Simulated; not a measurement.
Al18N19: several calculations on one system

## 1. Relaxation

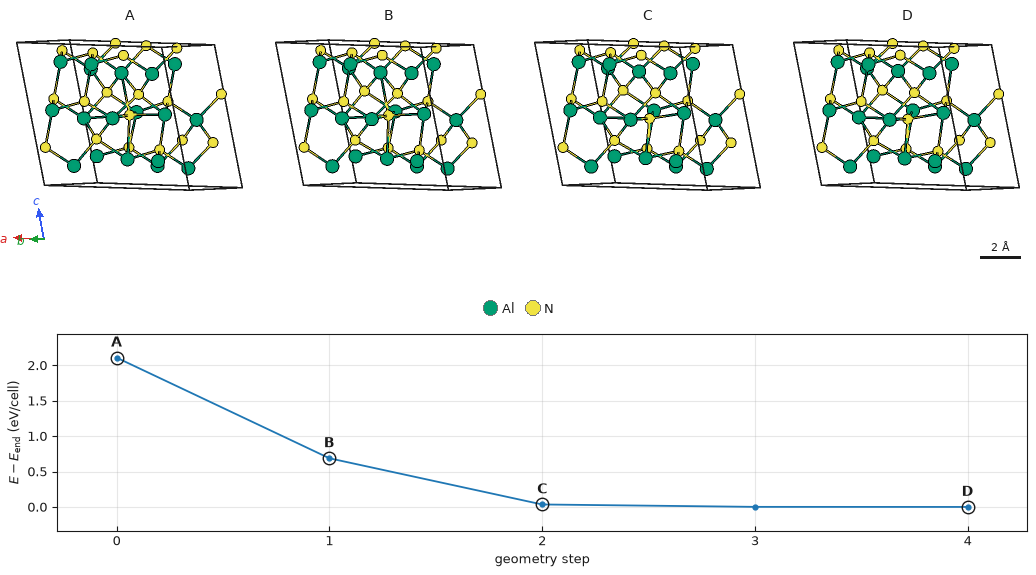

Frames of a relaxation of a defect cell of composition Al18N19, marked on the history of the run. The picture is a ball-and-stick view of the cell of the calculation (origin shifted), seen from a free direction.

Case: N interstitial, charge +0, atoms relaxed at the host's cell.

Computed with DFT PBE, scalar-relativistic, plane waves, PAW. Set-up: plane-wave cutoff 420 eV; k-point mesh 2 × 2 × 2; occupations gaussian; smearing width 0.01 eV; mesh shifted by (0.5, 0.5, 0.5); collinear spin; atoms relaxed in a fixed cell; force threshold 0.025 eV/Å; at most 45 steps.

Q: What happens along the run?

A: The largest move is that of an N atom, 0.22 Å roughly along −c. Largest moves by element: N 0.22 Å, Al 0.19 Å. The lattice vectors keep their values. Near-neighbour distances that change, for instance: Al–N 2.178 → 2.491 Å, Al–N 2.226 → 1.978 Å, Al–N 1.696 → 1.927 Å, Al–N 2.170 → 1.978 Å. Among the angles between lasting bonds that change: N–Al–N 160.4° → 172.5°, N–Al–N 119.9° → 108.3°, Al–N–Al 116.6° → 105.3°. The energy falls by 2.108 eV per cell of the calculation in 4 geometry steps. Largest force component: 4.8 eV/Å at the start, 0.0055 eV/Å at the end. The run took 91 s on 4 threads of AMD EPYC 7R43 64-Core Processor (Zen 3) (shared host), peak memory 1.2 GiB. From step 0 to 1: an N atom moves most (0.11 Å), energy −1.421 eV per cell of the calculation. From step 1 to 2: an N atom moves most (0.20 Å), energy −0.652 eV per cell of the calculation. From step 2 to 4: an N atom moves most (0.07 Å), energy −35.0 meV per cell of the calculation.

Limits of the set-up: the periodic images lie only 7.4 Å apart, so the values are limited by the cell's size.

## 2. Relaxation

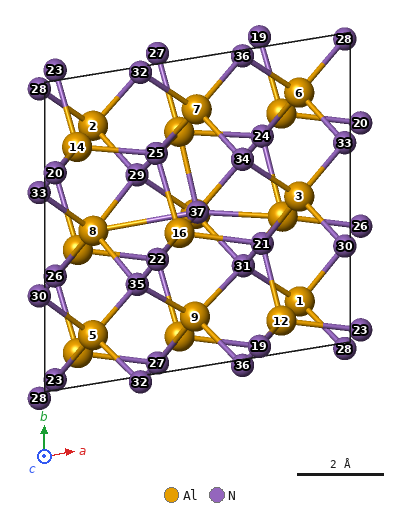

Starting structure of a defect cell of composition Al₁₈N₁₉ (cell charge −1). A ball-and-stick model of the cell of the calculation, reduced to other axes (origin shifted), seen along the c axis. Lengths and directions refer to the drawn axes.

Case: N interstitial, charge -1, atoms relaxed at the host's cell.

All numbers below come from DFT PBE, scalar-relativistic, plane waves, PAW.

Set-up: plane-wave cutoff 420 eV; k-point mesh 2 × 2 × 2; occupations gaussian; smearing width 0.01 eV; mesh shifted by (0.5, 0.5, 0.5); no spin polarisation; atoms relaxed in a fixed cell; force threshold 0.025 eV/Å; at most 45 steps.

```xyz
37
Lattice="-4.6953 2.7108 5.0180 0.0000 -5.4217 5.0180 4.6953 2.7108 5.0180" Properties=species:S:1:pos:R:3 pbc="T T T"
Al   -0.0022   -1.7570    7.5507
Al   -1.5205    0.8727    7.5510
Al    3.1167   -1.8046    7.4876
Al    1.5572    0.8837    2.5267
Al    1.5161    0.8729    7.5509
Al   -3.1217   -1.8047    7.4876
Al   -0.0023    3.5976    7.4878
Al    0.0124   -1.8172    2.5558
Al   -1.5651    0.8678    2.5233
Al   -1.5578   -0.9018   10.0388
Al    1.5621   -0.9071    5.0057
Al    1.5531   -0.9019   10.0386
Al   -0.0023    1.8026    5.0056
Al   -0.0023    1.7925   10.0387
Al   -0.0288   -3.6096    4.9642
Al    3.1356    1.7989    5.0055
Al   -1.5668   -0.9073    5.0057
Al   -3.1797    1.7963    5.0163
N    -0.0024   -1.8002    9.4572
N    -1.5580    0.8944    9.4575
N     3.0644   -1.7742    9.3690
N     1.5696    0.9037    4.4338
N     1.5533    0.8943    9.4576
N    -3.0691   -1.7745    9.3692
N    -0.0022    3.5375    9.3691
N    -0.0023   -1.8189    4.4339
N    -1.5740    0.9035    4.4338
N    -1.5570   -0.9014    6.9141
N    -3.0572    1.7525    7.0110
N     1.5523   -0.9013    6.9140
N    -0.0080   -3.5474    7.0164
N    -0.0022    1.7912    6.9140
N    -0.0025    1.8089   11.9402
N    -1.5723   -0.9103   11.9402
N     3.0508    1.7798    7.0509
N     1.5674   -0.9103   11.9401
N     0.0347    0.0149    0.8151
```

Q: Where does the relaxation end?

A: After 22 geometry steps the energy has fallen by 3.854 eV per cell of the calculation. The largest force component goes from 2.1 to 0.0027 eV/Å. The atom that moves furthest is N37 (1.71 Å along [−3 3 2]). Largest moves by element: N 1.71 Å, Al 0.41 Å. The cell stays as it was. Near-neighbour distances that change, for instance: Al14–N37 3.734 → 2.009 Å, Al15–N37 1.997 → 3.471 Å, Al18–N25 1.920 → 2.867 Å, N25–N37 2.409 → 1.507 Å. New near contacts form, among them: Al14–N37 (3.73 → 2.01 Å). Near contacts open, among them: Al15–N37 (2.00 → 3.47 Å), Al18–N25 (1.92 → 2.87 Å). Bond angles that change, for instance: N27–Al18–N37 172.0° → 112.0°, N22–Al16–N37 173.4° → 130.4°, N21–Al16–N37 74.5° → 112.1°. Cost: 3.1 min on 4 threads of AMD EPYC 7R43 64-Core Processor (Zen 3), on a shared host, peak memory 1.1 GiB.

After the run, drawn alike:

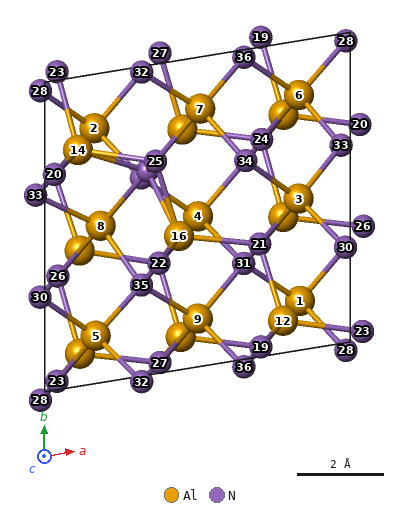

Limits of the set-up: the periodic images lie only 7.4 Å apart, so the values are limited by the cell's size; the cell is charged, on a uniform background, and energies carry no finite-size correction.

## 3. Defect

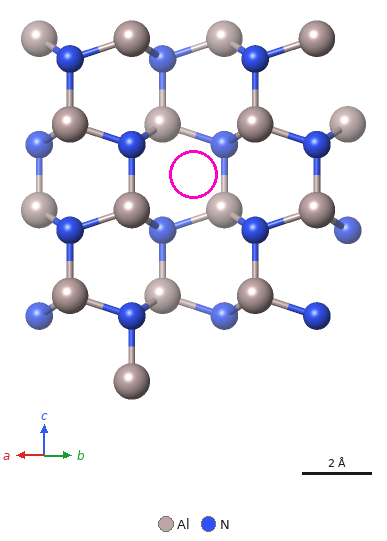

Perfect AlN. A ball-and-stick model of the atoms within 6.0 Å of one point, in a slice 3.4 Å thick across the line of sight, seen along [110].

These are results of DFT PBE, scalar-relativistic, plane waves, PAW, not measurements. Settings: plane-wave cutoff 420 eV; k-point mesh 2 × 2 × 2; occupations gaussian; smearing width 0.01 eV; mesh shifted by (0.5, 0.5, 0.5); no spin polarisation. The cell is small and the k-mesh coarse, so the numbers are rough. A uniform background neutralises the charged cell. The axes drawn are those of the host's conventional cell.

An extra nitrogen atom is put between the host's atoms (an interstitial) at the ringed place, in charge state −1. The supercell has 36 sites, and the atoms are relaxed at the host's cell.

### How do the neighbours respond?

The N atom starts at a place that has, in the undisturbed host, about 3 N at 2.00 Å, 6 Al at 2.09 to 2.32 Å around it and ends with 1 N at 1.51 Å, 1 Al at 1.76 Å. Of the host's atoms, a nitrogen atom moves furthest from its site, by 0.64 Å. The N atom itself moves about 1.75 Å from where it was put, the exact value depending on how a shift of the host is counted.

The relaxed defect, seen from the same direction:

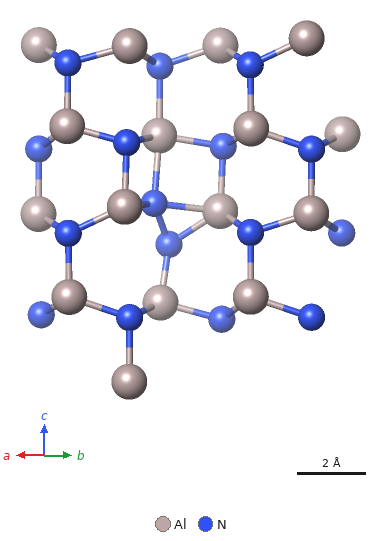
